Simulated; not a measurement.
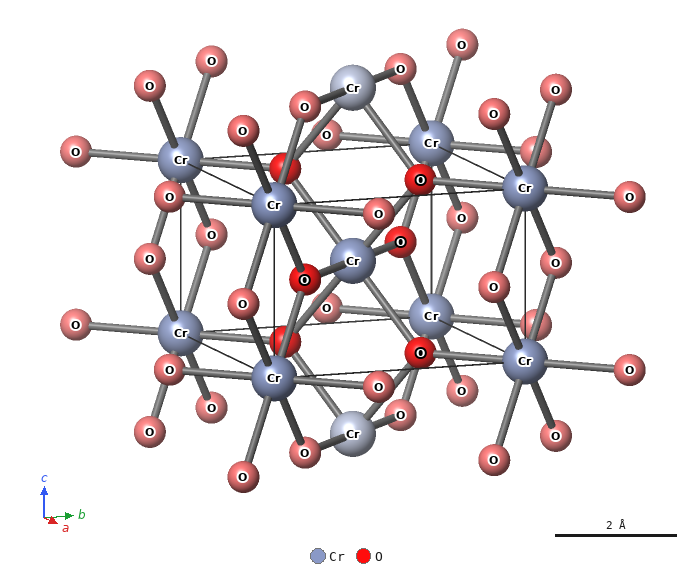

Structure drawing (ball-and-stick), viewed slightly off an axis. The parallelepiped is the simulation cell. Every bond is drawn to its end, so some atoms lie outside the box, in fainter colours.

```yaml
crystal:
  lattice:
    - [4.44435, 0.00000, 0.00000]
    - [0.00000, 4.44435, 0.00000]
    - [0.00000, 0.00000, 2.92099]
  atoms:
    - { symbol: Cr, position: [0.00000, 0.00000, 0.00000] }
    - { symbol: Cr, position: [0.50000, 0.50000, 0.50000] }
    - { symbol: O, position: [0.30359, 0.30359, 0.00000] }
    - { symbol: O, position: [0.19641, 0.80359, 0.50000] }
    - { symbol: O, position: [0.69641, 0.69641, 0.00000] }
    - { symbol: O, position: [0.80359, 0.19641, 0.50000] }
```

Level of theory and settings: DFT PBE, scalar-relativistic, plane waves, PAW, wavefunction cutoff 420 eV, an 8×8×12 mesh of k-points, Gaussian smearing of 0.1 eV, collinear spins. The state is ferromagnetic.

> What charge does Bader's analysis assign to each element?

Cr +1.98 e; O -0.99 e.

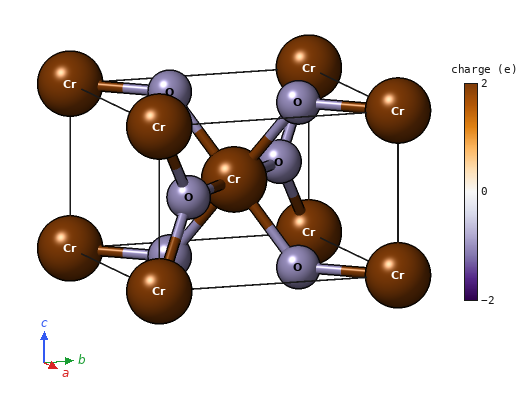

The atoms coloured by those charges.

The model was built from a structure as deposited in the Crystallography Open Database. Earlier steps of the study may have refined or changed the cell and positions. An electronic-structure calculation with the program was run on it.

Timing: a run of the calculation behind this (6 atoms in its input, 2 SCF iterations) took 89 s of wall time on one thread of Intel Xeon Platinum 8488C (Sapphire Rapids). The command was `dft run input.yaml --threads 1 --pin off --max-ram 2560MiB --backend cpu --events-out ev --progress --plain --runs-dir out`. The host was shared, so the time is rough. The program was a development build.
